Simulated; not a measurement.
# Run report: MnB$_{2}$, geometry relaxation (part 2 of 2)

Continued. System: MnB$_{2}$ (3 atoms in the cell). Method: DFT PBE+D3(BJ), scalar-relativistic, plane waves, PAW, spin-polarised; cutoff 420 eV, 18×18×14 k-mesh, Gaussian smearing of 0.1 eV, collinear spins. The structure derives from an entry of the Crystallography Open Database. It belongs to a series of runs on one base structure; here: relaxed again under DFT PBE+D3(BJ), scalar-relativistic, plane waves, PAW.

Geometry of the input (Å; fractional positions):
```
2.9833  0.0000  0.0000
-1.4916  2.5836  0.0000
0.0000  0.0000  2.9324
Mn 0.0000  0.0000  0.0000
B  0.3333  0.6667  0.5000
B  0.6667  0.3333  0.5000
```

What the program printed, continued:
```
SCF iter   1: F=—  HF=-4212.431159 eV  |F-HF|=—  |Δ(HF+E_count)|=         —  Δρ=4.13e-5 (↑3.44e-5 ↓4.13e-5)  dr2=2.22e-7  dr2_m=2.22e-8  M=1.753 μB ∫|m|=1.834 μB  β_m=0.65  ethr=5.27e-9  ⟨swp⟩=3.3  Hψ=70139  notcnv=0
preconditioner: auto → none  [metal: Δε(μ)=0.018 eV  Ē_g=10.160 eV  σ=0.100 eV  W_gap=0.10  n_scr=2 (ndim 8)  ℏωp=28.5 eV  f_vac=0.000  D(μ)=0.81/eV (n_scr^D=8)]
SCF iter   2: F=—  HF=-4212.431159 eV  |F-HF|=—  |Δ(HF+E_count)|=   3.66e-7  Δρ=1.56e-5 (↑1.33e-5 ↓1.56e-5)  dr2=4.27e-8  dr2_m=3.37e-9  M=1.753 μB ∫|m|=1.834 μB  β_m=0.52  ethr=1.06e-9  ⟨swp⟩=2.5  Hψ=13541  notcnv=0
SCF iter   3: F=—  HF=-4212.431159 eV  |F-HF|=—  |Δ(HF+E_count)|=   1.21e-7  Δρ=1.01e-5 (↑1.01e-5 ↓7.13e-6)  dr2=1.27e-8  dr2_m=4.32e-9  M=1.753 μB ∫|m|=1.834 μB  β_m=0.51  ethr=2.04e-10  ⟨swp⟩=2.0  Hψ=15708  notcnv=0
SCF iter   4: F=—  HF=-4212.431159 eV  |F-HF|=—  |Δ(HF+E_count)|=   3.15e-8  Δρ=4.82e-6 (↑2.13e-6 ↓4.82e-6)  dr2=6.49e-9  dr2_m=1.19e-9  M=1.753 μB ∫|m|=1.834 μB  β_m=0.76  ethr=6.06e-11  ⟨swp⟩=2.7  Hψ=14290  notcnv=0
SCF iter   5: F=—  HF=-4212.431159 eV  |F-HF|=—  |Δ(HF+E_count)|=   2.93e-8  Δρ=1.95e-6 (↑1.48e-6 ↓1.95e-6)  dr2=1.14e-9  dr2_m=4.03e-10  M=1.753 μB ∫|m|=1.834 μB  β_m=0.81  ethr=3.09e-11  ⟨swp⟩=2.1  Hψ=15138  notcnv=0
SCF iter   6: F=—  HF=-4212.431159 eV  |F-HF|=—  |Δ(HF+E_count)|=   5.54e-9  Δρ=5.25e-7 (↑5.25e-7 ↓1.89e-7)  dr2=9.00e-11  dr2_m=6.45e-12  M=1.753 μB ∫|m|=1.834 μB  β_m=0.79  ethr=5.43e-12  ⟨swp⟩=2.1  Hψ=15241  notcnv=0
SCF iter   7: F=—  HF=-4212.431159 eV  |F-HF|=—  |Δ(HF+E_count)|=  2.82e-11  Δρ=1.95e-7 (↑1.95e-7 ↓8.50e-8)  dr2=1.58e-11  dr2_m=7.03e-13  M=1.753 μB ∫|m|=1.834 μB  β_m=0.79  ethr=1.00e-12  ⟨swp⟩=1.0  Hψ=9472  notcnv=0
SCF iter   8: F=-4212.431159 eV  HF=-4212.431159 eV  |F-HF|=2.09e-11  |Δ(HF+E_count)|=  8.19e-12  Δρ=1.70e-7 (↑1.43e-7 ↓1.70e-7)  dr2=2.35e-11  dr2_m=7.18e-14  M=1.753 μB ∫|m|=1.834 μB  ethr=1.00e-12  ⟨swp⟩=3.8  Hψ=34913  notcnv=0
SCF 5 converged in 8 iterations: F = -4212.431159 eV  dr2 = 2.35e-11
relax step   5: F+E_penalty+E_count = -4212.43115948 eV  Δ(F+E_penalty+E_count) = +8.134e-4 eV  max|allowed force component| = 6.785e-17 eV/Å  Δτ_max = 0.0000 Å  P = -0.039 GPa  Ω = 22.047 Å³  stress off target by 4.29e-2 GPa  SCF on the basis re-selected at this cell (its energy is not comparable with the rows above)  (8 SCF iters)
```

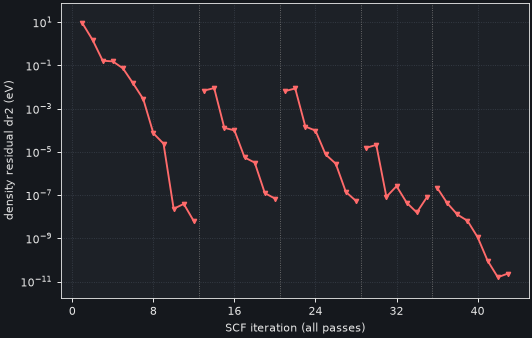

Figure 1. Convergence of the self-consistent field: density residual dr2 against the SCF iteration. The dotted lines part the SCF passes of the relaxation: geometry steps, rejected trials and re-solves on a re-selected basis. The 5 passes take 7 to 12 iterations each, 43 in all.

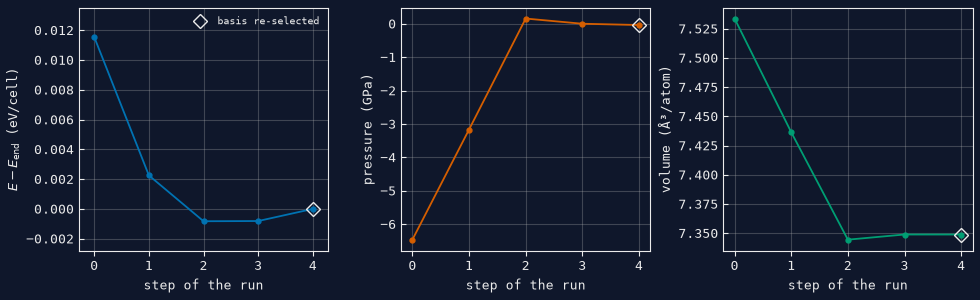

Figure 2. Progress of the relaxation, step by step (the first geometry is step 0 here and step 1 in the log).

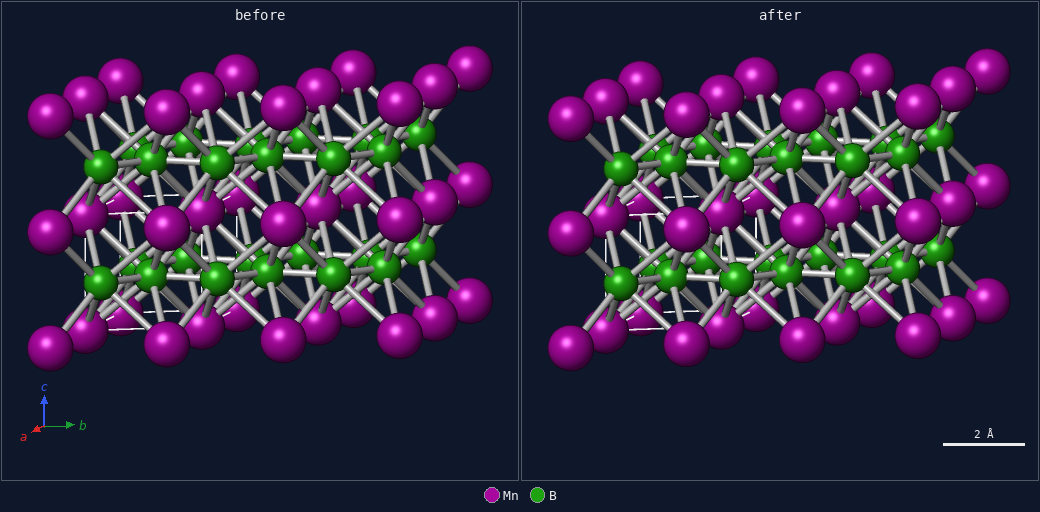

Figure 3. Before (left) and after (right) the relaxation, at one scale (ball-and-stick view of the cell of the calculation, repeated 2 × 3 × 2, seen slightly off an axis). No atom moves by more than 0.005 Å relative to the cell. The volume changes by −2.5 %, with a = b 2.983 → 2.965 Å (−0.6 %), c 2.932 → 2.897 Å (−1.2 %). Among the contacts that change: Mn1–B2 2.262 → 2.242 Å, B2–B3 1.722 → 1.712 Å. The space group stays P6/mmm (No. 191). The energy falls by 12.4 meV per cell of the calculation in 3 geometry steps. All forces vanish by symmetry, so only the cell relaxes. The pressure goes from −6.47 to −0.04 GPa. A last SCF at the same geometry on a re-selected plane-wave basis shifts the energy by +0.8 meV per cell of the calculation. (Atoms are counted from 1 in the order of the input.)

```
basis re-selected at this cell: Δ(F+E_penalty+E_count) = +8.134e-4 eV, ΔP = -0.039 GPa vs the last step (what re-selecting the basis moved, of the pressure what is left beyond the Pulay correction that the steps carried, after the strain that the cell walked since its last selection, with what the two solves' SCF thresholds leave and, on support functions, any second-order correction that the steps lacked; it is no measure of the basis error at this ecutwfc). This SCF's stress stands 4.29e-2 GPa from its target on what of the cell is left free (relax.cell.stress_tol is 5.00e-2 GPa) and its largest allowed force component is 6.78e-17 eV/Å (relax.f_tol is 5.00e-3 eV/Å): within both
SCF converged after 8 iterations
Magnetization: 1.7534 μB (11.3767 up, 9.6233 down)
Absolute magnetization: 1.8357 μB (∫|ρ↑−ρ↓|, with the PAW one-centre terms)
Spin contamination: 0.0279 ħ² per cell (⟨S²⟩ above its minimum at these occupations)
Per-site moments (μB) at R_I (Å): [(1.6713073459542949, 0.9248731525472206), (-0.0035038568158088073, 0.7060439074407657), (-0.003503856815808741, 0.7060439074407657)]
Free energy (F): -4212.431159 eV
Harris-Foulkes:  -4212.431159 eV  (|F-HF|=2.09e-11)
Internal energy: -4212.427105 eV  (E = F + TS)
E sigma→0 (E₀):  -4212.429132 eV
Entropy (-TS):   -0.004054 eV (-1.351 meV/atom)
Fermi energy:    17.553022 eV
--- Per-component energies (eV) ---
  E_band       = -152.269606
  E_kinetic    = 412.673261
  E_local      = -1943.548310  (includes V_loc(G=0)·N_el)
  E_nonlocal   = 263.437558
  E_hartree    = 823.336720
  E_xc         = -181.555369
  E_vxc        = -226.690033  (∫ρ·V_xc dr)
  E_paw        = -1457.736543  (= ΣΔE_a)
  E_vpaw       = -304.815768  (= ΣTr[D̂ρ^β])
  E_aug_tail   = -0.000017  (compensation charges beyond the density's cutoff)
  E_ewald      = -2128.125982
  E_disp       = -0.908423  (pairwise vdW)
  E_smearing   = -0.004054  (= −TS)
  E_closure    = 0.000000  (closes the sum)
  Σ components = -4212.431159   (vs F -4212.431159, Δ=0.00e0)
--- Forces (eV/Å), atoms counted from 1 ---
  atom   1  Mn    -0.00000000     0.00000000     0.00000000
  atom   2  B      0.00000000     0.00000000     0.00000000
  atom   3  B     -0.00000000    -0.00000000    -0.00000000
  max |Σ_I F_I| component: 1.85e-17 eV/Å
--- Stress (GPa, compression-positive) ---
       -0.036483      -0.000000       0.000000
        0.000000      -0.036483       0.000000
        0.000000       0.000000      -0.042911
  P = ⅓ Tr σ = -0.0386 GPa (-0.386 kbar)
--- Band table (eV; the first three rows and the last of 592) ---
  k-point 0 ↑: bands = ["-63.0330", "-31.8569", "-31.7316", "-31.7316", "2.1676", "12.8458", "12.8458", "13.1212", "15.2870", "16.2466", "16.2466", "19.2981", "19.2981", "22.2275", "22.2275", "24.4219"]
  k-point 1 ↑: bands = ["-63.0326", "-31.8619", "-31.7311", "-31.7311", "2.2476", "12.8738", "12.9064", "12.9064", "15.3096", "16.1265", "16.1265", "19.1994", "19.1994", "22.4464", "22.4464", "24.3836"]
  k-point 2 ↑: bands = ["-63.0315", "-31.8761", "-31.7298", "-31.7298", "2.4842", "12.1887", "13.0864", "13.0864", "15.4081", "15.8223", "15.8223", "18.9128", "18.9128", "23.0411", "23.0411", "24.2799"]
  k-point 295 ↓: bands = ["-61.0710", "-30.1319", "-29.8612", "-29.8612", "8.1643", "8.1643", "10.5254", "12.9109", "12.9109", "18.7877", "19.9390", "19.9390", "20.0168", "20.0168", "22.8992", "29.3637"]
--- Relaxed structure (4 steps of the walk, 4 accepted, 1 SCFs on fresh bases) ---
  F+E_penalty+E_count = -4212.43115948 eV   max|allowed force component| = 6.785e-17 eV/Å   (the final SCF, on the basis selected at the relaxed cell)
  cell:  # Å, volume = 22.0466 Å³
    - [2.964615563786337, 2.8687086248801657e-11, 9.868717847868647e-30]
    - [-1.4823077819180126, 2.567432390679351, 8.83200194877444e-19]
    - [3.1626702108754425e-34, 1.0024331993908017e-18, 2.896507528772267]
  atoms:
    - { symbol: Mn, position: [1.9033836641154563e-35, 3.9860951005797867e-35, 0.0] }
    - { symbol: B, position: [0.3333333333333334, 0.6666666666666667, 0.5] }
    - { symbol: B, position: [0.6666666666666667, 0.33333333333333326, 0.5] }
--- Löwdin populations: 3 sites ---
  site symbol       q [e]    m [muB]
     0     Mn     14.1729     1.7772
     1      B      3.3816    -0.0092
     2      B      3.3816    -0.0092
  spilling = 0.003041 (of n_electrons = 21.000000)
```

File populations.tsv:
```
# site	symbol	l	j	q_up	q_dn
# orbitals = lowdin
# n_electrons = 21.000000
# spilling = 0.003041
0	Mn	0_3S	-	0.997731	0.997788
0	Mn	0_4S	-	0.108679	0.104661
0	Mn	1_3P	-	2.996158	2.995368
0	Mn	2_3D	-	3.872441	2.100030
1	B	0_2S	-	0.353834	0.359415
1	B	1_2P	-	1.332364	1.336028
2	B	0_2S	-	0.353834	0.359415
2	B	1_2P	-	1.332364	1.336028
```

Trajectory as extended XYZ (Å, eV, eV/Å), 5 frames, from step=1 to step=5:
```
3
Lattice="2.9833 0.0000 0.0000 -1.4916 2.5836 0.0000 0.0000 0.0000 2.9324" Properties=species:S:1:pos:R:3:forces:R:3 step=1 energy=-4212.41961 pressure_GPa=-6.47
Mn    0.0000    0.0000    0.0000    0.0000   0.0000   0.0000
B     0.0000    1.7224    1.4662    0.0000   0.0000   0.0000
B     1.4916    0.8612    1.4662    0.0000   0.0000   0.0000
3
Lattice="2.9733 0.0000 0.0000 -1.4867 2.5750 0.0000 0.0000 0.0000 2.9139" Properties=species:S:1:pos:R:3:forces:R:3 step=2 energy=-4212.42891 pressure_GPa=-3.17
Mn    0.0000    0.0000    0.0000    0.0000   0.0000   0.0000
B     0.0000    1.7166    1.4569    0.0000   0.0000   0.0000
B     1.4867    0.8583    1.4569    0.0000   0.0000   0.0000
3
Lattice="2.9643 0.0000 0.0000 -1.4821 2.5671 0.0000 0.0000 0.0000 2.8955" Properties=species:S:1:pos:R:3:forces:R:3 step=3 energy=-4212.43199 pressure_GPa=0.16
Mn    0.0000    0.0000    0.0000    0.0000   0.0000   0.0000
B     0.0000    1.7114    1.4477    0.0000   0.0000   0.0000
B     1.4821    0.8557    1.4477    0.0000   0.0000   0.0000
3
Lattice="2.9646 0.0000 0.0000 -1.4823 2.5674 0.0000 0.0000 0.0000 2.8965" Properties=species:S:1:pos:R:3:forces:R:3 step=4 energy=-4212.43197 pressure_GPa=-0.00
Mn    0.0000    0.0000    0.0000    0.0000   0.0000   0.0000
B     0.0000    1.7116    1.4483    0.0000   0.0000   0.0000
B     1.4823    0.8558    1.4483    0.0000   0.0000   0.0000
3
Lattice="2.9646 0.0000 0.0000 -1.4823 2.5674 0.0000 0.0000 0.0000 2.8965" Properties=species:S:1:pos:R:3:forces:R:3 step=5 energy=-4212.43116 pressure_GPa=-0.04
Mn    0.0000    0.0000    0.0000    0.0000   0.0000   0.0000
B     0.0000    1.7116    1.4483    0.0000   0.0000   0.0000
B     1.4823    0.8558    1.4483    0.0000   0.0000   0.0000
```

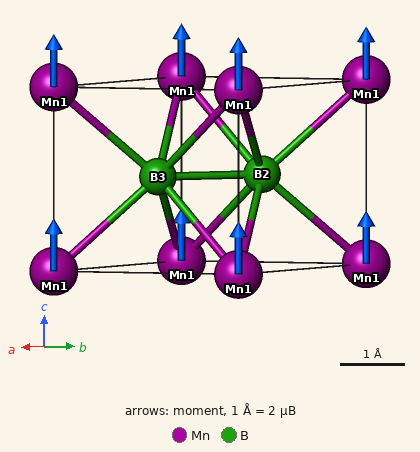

Figure 4. Magnetic moments of the sites as blue arrows (ball-and-stick view of the cell of the calculation, seen at an oblique angle; atoms are numbered from 1 in the order of the input); small moments hardly show. The run is collinear, so the axis drawn is arbitrary. Site moments: Mn1 (1.67 μB). They are counted near the atoms and needn't add up to the moment of the cell.

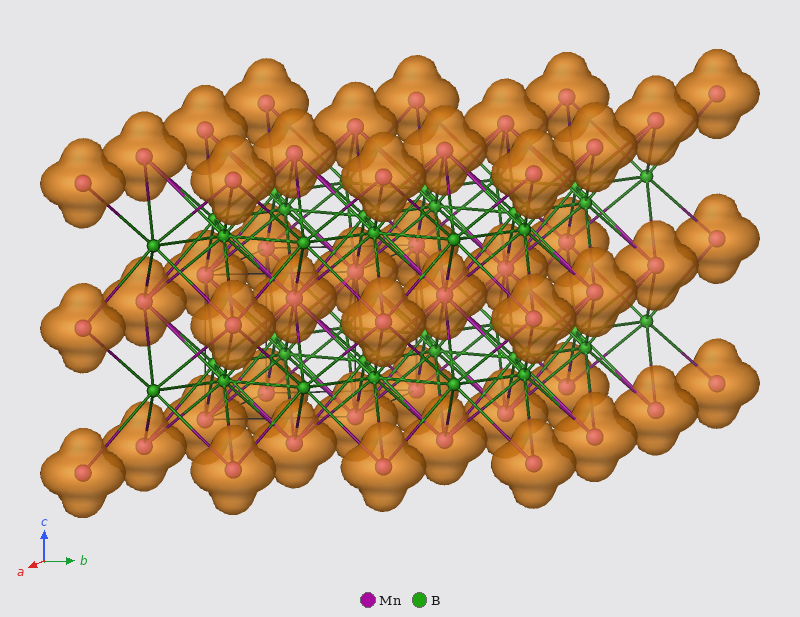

Figure 5. Isosurface of the spin density at +0.2 e/Å³ (orange), seen slightly off an axis. Sticks mark near contacts. The outline is the cell set on symmetry axes. The cell of the calculation (3 atoms) carries 1.8 μB net. Core electrons are frozen (PAW), so the fields are smoothed inside the atomic spheres.

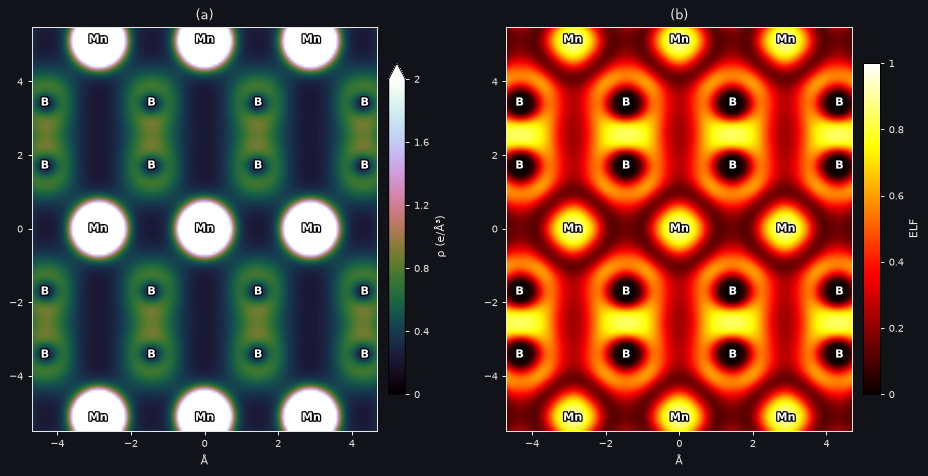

Figure 6. (a) valence charge density (pseudo); (b) electron localisation function on the (110) plane of the conventional cell. The section cuts through Mn and B sites. B–B (1.71 Å): the density is about 0.85 e/Å³ at the midpoint, a local maximum along the line; the ELF peaks at about 0.85 between the atoms, which marks localised, shared-pair bonding. Mn–B (2.24 Å): ρ is about 0.43 e/Å³ halfway; the ELF is about 0.25 at the midpoint. Away from the nuclei the density in this plane falls to 0.22 e/Å³ at its lowest. The strong features right at Mn lie inside the PAW spheres (semicore, d or f shells) and say nothing about bonding.

A run of the PBE+D3(BJ) cell relaxation behind this (3 atoms in its input) took 49 s on one thread of Intel Xeon 6975P-C (Granite Rapids). Command: `dft run input.yaml --threads 1 --pin off --max-ram 2560MiB --backend cpu --events-out ev --progress --plain --runs-dir out`. The host was shared with other jobs. The program was a development build.
